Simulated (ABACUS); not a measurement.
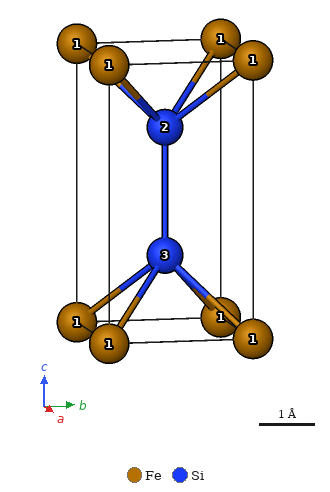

**Figure 1.** The input geometry (ball-and-stick view of the cell of the calculation, seen slightly off an axis; atoms are numbered from 1 in the order of the input). Near neighbours in the crystal (not all of them lie inside the picture): Fe has 8 Si at 2.35 Å; Si has 4 Fe at 2.35 Å and 1 Si at 2.36 Å.

# Electronic-structure run, with input and output: FeSi2 (part 1 of 2)

System: FeSi2 (P4/mmm, 3 atoms in the cell).
Method: Kohn-Sham DFT of a periodic cell, rSCAN, SG15 ONCV 1.2 PBE, spin-polarised (ABACUS 3.10.1).

The structure derives from an entry of the Crystallography Open Database.

The input:
```
INPUT_PARAMETERS
suffix              FeSi2
calculation         scf
basis_type          pw
pseudo_dir          ./
symmetry            1
dft_functional      MGGA_X_RSCAN+MGGA_C_RSCAN
ecutwfc             104
pseudo_rcut         10
nspin               2
nbands              24
ks_solver           dav
smearing_method     fd
smearing_sigma      0.00367493
scf_thr             1e-08
scf_nmax            100
mixing_type         broyden
mixing_beta         0.4
cal_force           1
cal_stress          1
mixing_tau          1
out_chg             1
kpar                4
```

File STRU:
```
ATOMIC_SPECIES
Fe 55.8450 Fe_ONCV_PBE-1.2.upf
Si 28.0850 Si_ONCV_PBE-1.2.upf

LATTICE_CONSTANT
1.8897261246

LATTICE_VECTORS
2.6840000000 0.0000000000 0.0000000000
0.0000000000 2.6840000000 0.0000000000
0.0000000000 0.0000000000 5.1280000000

ATOMIC_POSITIONS
Direct

Fe
0.0
1
0.0000000000 0.0000000000 0.0000000000 1 1 1 mag 3

Si
0.0
2
0.5000000000 0.5000000000 0.7300000000 1 1 1 mag 0
0.5000000000 0.5000000000 0.2700000000 1 1 1 mag 0
```

File KPT:
```
K_POINTS
0
Gamma
6 6 3 0 0 0
```

Run as:
```bash
OMP_NUM_THREADS=1 mpirun -np 4 abacus > log
```

Log:
```
ABACUS v3.10.1

               Atomic-orbital Based Ab-initio Computation at UStc

 ------------------------------------------------------------------------------------

 READING GENERAL INFORMATION
                           global_out_dir = OUT.FeSi2/
                           global_in_card = INPUT
                               pseudo_dir = ./
                              orbital_dir =
                                    DSIZE = 4
                                    GSIZE = 1

 READING UNITCELL INFORMATION
                                    ntype = 2
                  lattice constant (Bohr) = 1.88973
              lattice constant (Angstrom) = 1

 READING ATOM TYPE 1
                               atom label = Fe
                      L=0, number of zeta = 1
                      L=1, number of zeta = 1
                      L=2, number of zeta = 1
             number of atom for this type = 1
               magnetization of element 1 = 3

 READING ATOM TYPE 2
                               atom label = Si
                      L=0, number of zeta = 1
                      L=1, number of zeta = 1
                      L=2, number of zeta = 1
             number of atom for this type = 2
               magnetization of element 2 = 0

                        TOTAL ATOM NUMBER = 3
DIRECT COORDINATES
    atom                   x                   y                   z     mag                  vx                  vy                  vz
taud_Fe1            0.0000000000        0.0000000000        0.0000000000  3.0000        0.0000000000        0.0000000000        0.0000000000
taud_Si1            0.5000000000        0.5000000000        0.7300000000  0.0000        0.0000000000        0.0000000000        0.0000000000
taud_Si2            0.5000000000        0.5000000000        0.2700000000  0.0000        0.0000000000        0.0000000000        0.0000000000

                          Volume (Bohr^3) = 249.293
                             Volume (A^3) = 36.9413

 Lattice vectors: (Cartesian coordinate: in unit of a_0)
               +2.684                  +0                  +0
                   +0              +2.684                  +0
                   +0                  +0              +5.128
 Reciprocal vectors: (Cartesian coordinate: in unit of 2 pi/a_0)
            +0.372578                  -0                  +0
                   -0           +0.372578                  -0
                   +0                  -0           +0.195008
 The esolver type has been set to : ksdft_pw

                PAO radial cut off (Bohr) = 10

 Read in pseudopotential file is Fe_ONCV_PBE-1.2.upf
                     pseudopotential type = NC
          exchange-correlation functional = PBE
                 nonlocal core correction = 0
                        valence electrons = 16
                                     lmax = 2
                           number of zeta = 0
                     number of projectors = 6
                           L of projector = 0
                           L of projector = 0
                           L of projector = 1
                           L of projector = 1
                           L of projector = 2
                           L of projector = 2
 XC functional updated to : MGGA_X_RSCAN+MGGA_C_RSCAN
          exchange-correlation functional = MGGA_X_RSCAN+MGGA_C_RSCAN
                PAO radial cut off (Bohr) = 10

 Read in pseudopotential file is Si_ONCV_PBE-1.2.upf
                     pseudopotential type = NC
          exchange-correlation functional = PBE
                 nonlocal core correction = 0
                        valence electrons = 4
                                     lmax = 1
                           number of zeta = 0
                     number of projectors = 4
                           L of projector = 0
                           L of projector = 0
                           L of projector = 1
                           L of projector = 1
 XC functional updated to : MGGA_X_RSCAN+MGGA_C_RSCAN
          exchange-correlation functional = MGGA_X_RSCAN+MGGA_C_RSCAN
     initial pseudo atomic orbital number = 0
 The readin total magnetization is 3

 SETUP THE ELECTRONS NUMBER
            electron number of element Fe = 16
      total electron number of element Fe = 16
            electron number of element Si = 4
      total electron number of element Si = 8
            AUTOSET number of electrons:  = 24
                           occupied bands = 12
                                   NBANDS = 24
                                   NLOCAL = 27

%%%%%%%%%%%%%%%%%%%%%%%%%%%%%%%%%%%%%%%%%%%%%%%%%%%%%%%%%%%%%%%%%%%%%%%%%%%%%%%%%%%%%%%%%%%%%%%%%%%%%%%%%%
 Warning: the number of valence electrons in pseudopotential > 8 for Fe: [Ar] 3d6 4s2
 Pseudopotentials with additional electrons can yield (more) accurate outcomes, but may be less efficient.
 If you're confident that your chosen pseudopotential is appropriate, you can safely ignore this warning.
%%%%%%%%%%%%%%%%%%%%%%%%%%%%%%%%%%%%%%%%%%%%%%%%%%%%%%%%%%%%%%%%%%%%%%%%%%%%%%%%%%%%%%%%%%%%%%%%%%%%%%%%%%

 SETUP THE PLANE WAVE BASIS
 energy cutoff for charge/potential (unit:Ry) = 416
            fft grid for charge/potential = [ 36, 36, 64 ]
                        fft grid division = [ 1, 1, 1 ]
        big fft grid for charge/potential = [ 36, 36, 64 ]
                                     nbxx = 82944
                                     nrxx = 82944

 SETUP PLANE WAVES FOR CHARGE/POTENTIAL
                    number of plane waves = 35707
                         number of sticks = 853

 PARALLEL PW FOR CHARGE/POTENTIAL
     PROC   COLUMNS(POT)             PW
        1            853          35707
 --------------- sum -------------------
        1            853          35707
                            number of |g| = 2304
                                  max |g| = 37.5996
                                  min |g| = 0

----------- Double Check Mixing Parameters Begin ------------
mixing_type: broyden
mixing_beta: 0.4
mixing_gg0: 1
mixing_gg0_min: 0.1
mixing_beta_mag: 1.6
mixing_gg0_mag: 0
mixing_ndim: 8
----------- Double Check Mixing Parameters End ------------

 LATTICE VECTORS: (CARTESIAN COORDINATE: IN UNIT OF A0)
               +2.684                  +0                  +0
                   +0              +2.684                  +0
                   +0                  +0              +5.128
                       right hand lattice = 1
                                   NORM_A = 2.684
                                   NORM_B = 2.684
                                   NORM_C = 5.128
                           ALPHA (DEGREE) = 90
                           BETA  (DEGREE) = 90
                           GAMMA (DEGREE) = 90

 The lattice vectors have been changed (STRU_SIMPLE.cif)

(for optimal symmetric configuration:)
                             BRAVAIS TYPE = 5
                     BRAVAIS LATTICE NAME = 05. Tetrogonal P (simple)
                                    ibrav = 5
                                    IBRAV = 5
                                  BRAVAIS = SIMPLE TETROGONAL CELL
                       LATTICE CONSTANT A = 2.684
                                C/A RATIO = 1.91058
Original cell was already a primitive cell.
                        ROTATION MATRICES = 16
              PURE POINT GROUP OPERATIONS = 16
                   SPACE GROUP OPERATIONS = 16
                              POINT GROUP = D_4h
               POINT GROUP IN SPACE GROUP = D_4h

 SETUP K-POINTS
                                    nspin = 2
                   Input type of k points = Monkhorst-Pack(Gamma)
                                   nkstot = 108
                       right hand lattice = 1
(for reciprocal lattice: )
                             BRAVAIS TYPE = 5
                     BRAVAIS LATTICE NAME = 05. Tetrogonal P (simple)
                                    ibrav = 5
                       right hand lattice = 1
(for k-lattice: )
                             BRAVAIS TYPE = 5
                     BRAVAIS LATTICE NAME = 05. Tetrogonal P (simple)
                                    ibrav = 5
                       right hand lattice = 1
                        ROTATION MATRICES = 16
                               nkstot_ibz = 20
K-POINTS REDUCTION ACCORDING TO SYMMETRY
     IBZ    DIRECT_X    DIRECT_Y    DIRECT_Z  WEIGHT  ibz2bz
       1  0.00000000  0.00000000  0.00000000  0.0093       0
       2  0.16666667  0.00000000  0.00000000  0.0370       1
       3  0.33333333  0.00000000  0.00000000  0.0370       2
       4  0.50000000  0.00000000  0.00000000  0.0185       3
       5  0.16666667  0.16666667  0.00000000  0.0370       7
       6  0.33333333  0.16666667  0.00000000  0.0741       8
       7  0.50000000  0.16666667  0.00000000  0.0370       9
       8  0.33333333  0.33333333  0.00000000  0.0370      14
       9  0.50000000  0.33333333  0.00000000  0.0370      15
      10  0.50000000  0.50000000  0.00000000  0.0093      21
      11  0.00000000  0.00000000  0.33333333  0.0185      36
      12  0.16666667  0.00000000  0.33333333  0.0741      37
      13  0.33333333  0.00000000  0.33333333  0.0741      38
      14  0.50000000  0.00000000  0.33333333  0.0370      39
      15  0.16666667  0.16666667  0.33333333  0.0741      43
      16  0.33333333  0.16666667  0.33333333  0.1481      44
      17  0.50000000  0.16666667  0.33333333  0.0741      45
      18  0.33333333  0.33333333  0.33333333  0.0741      50
      19  0.50000000  0.33333333  0.33333333  0.0741      51
      20  0.50000000  0.50000000  0.33333333  0.0185      57

                               nkstot now = 20
[... K-POINTS DIRECT COORDINATES: 20 rows ...]

           k-point number in this process = 5
       minimum distributed K point number = 5
[... stars of the k points ...]
                             nks(nspin=2) = 10
                          nkstot(nspin=2) = 40

[... K-POINTS CARTESIAN COORDINATES: 10 rows ...]

[... K-POINTS DIRECT COORDINATES: 10 rows ...]

 SETUP PLANE WAVES FOR WAVE FUNCTIONS
     energy cutoff for wavefunc (unit:Ry) = 104
              fft grid for wave functions = [ 36, 36, 64 ]
                    number of plane waves = 5345
                         number of sticks = 241

 PARALLEL PW FOR WAVE FUNCTIONS
     PROC   COLUMNS(POT)             PW
        1            241           5345
 --------------- sum -------------------
        1            241           5345

 SETUP NONLOCAL PSEUDOPOTENTIALS IN PLANE WAVE BASIS
 Fe non-local projectors:
 projector 1 L=0
 projector 2 L=0
 projector 3 L=1
 projector 4 L=1
 projector 5 L=2
 projector 6 L=2
 Si non-local projectors:
 projector 1 L=0
 projector 2 L=0
 projector 3 L=1
 projector 4 L=1
      TOTAL NUMBER OF NONLOCAL PROJECTORS = 34

 Init Non-Local PseudoPotential table :
 Init Non-Local-Pseudopotential done.

                                     npwx = 4491

 -------------------------------------------
 SELF-CONSISTENT
 -------------------------------------------
                                 init_chg = atomic

 PW ALGORITHM --------------- ION=   1  ELEC=   1--------------------------------

          total magnetism (Bohr mag/cell) = 1.2429
       absolute magnetism (Bohr mag/cell) = 1.64024
                        nelec for spin up = 12.6215
                      nelec for spin down = 11.3785

 Density error is 0.61579199706
                          Error Threshold = 0.01
----------------------------------------------------------
     Energy           Rydberg                 eV
----------------------------------------------------------
 E_KohnSham     -252.3765530771      -3433.7591634477
 E_Harris       -240.1921620836      -3267.9820192764
 E_Fermi        0.9835381002         13.3817223630
----------------------------------------------------------

 PW ALGORITHM --------------- ION=   1  ELEC=   2--------------------------------
          total magnetism (Bohr mag/cell) = 0.573489928024
       absolute magnetism (Bohr mag/cell) = 1.09488420555
                        nelec for spin up = 12.286744964
                      nelec for spin down = 11.713255036

 Density error is 0.61142056173
                          Error Threshold = 0.00256579998775
----------------------------------------------------------
     Energy           Rydberg                 eV
----------------------------------------------------------
 E_KohnSham     -252.4776668659      -3435.1348871218
 E_Harris       -266.5891893339      -3627.1320001414
 E_Fermi        1.1252451643         15.3097458812
----------------------------------------------------------

 PW ALGORITHM --------------- ION=   1  ELEC=   3--------------------------------
          total magnetism (Bohr mag/cell) = 0.637922849781
       absolute magnetism (Bohr mag/cell) = 1.07930665985
                        nelec for spin up = 12.3189614249
                      nelec for spin down = 11.6810385751

 Density error is 0.0178772821224
                          Error Threshold = 0.00254758567388
----------------------------------------------------------
     Energy           Rydberg                 eV
----------------------------------------------------------
 E_KohnSham     -252.5740016867      -3436.4455896010
 E_Harris       -251.1494334850      -3417.0633448686
 E_Fermi        1.0289505647         13.9995906397
----------------------------------------------------------

 PW ALGORITHM --------------- ION=   1  ELEC=   4--------------------------------
          total magnetism (Bohr mag/cell) = 0.534807285272
       absolute magnetism (Bohr mag/cell) = 0.942553912832
                        nelec for spin up = 12.2674036426
                      nelec for spin down = 11.7325963574

 Density error is 0.00470621178203
                          Error Threshold = 7.44886755098e-05
```
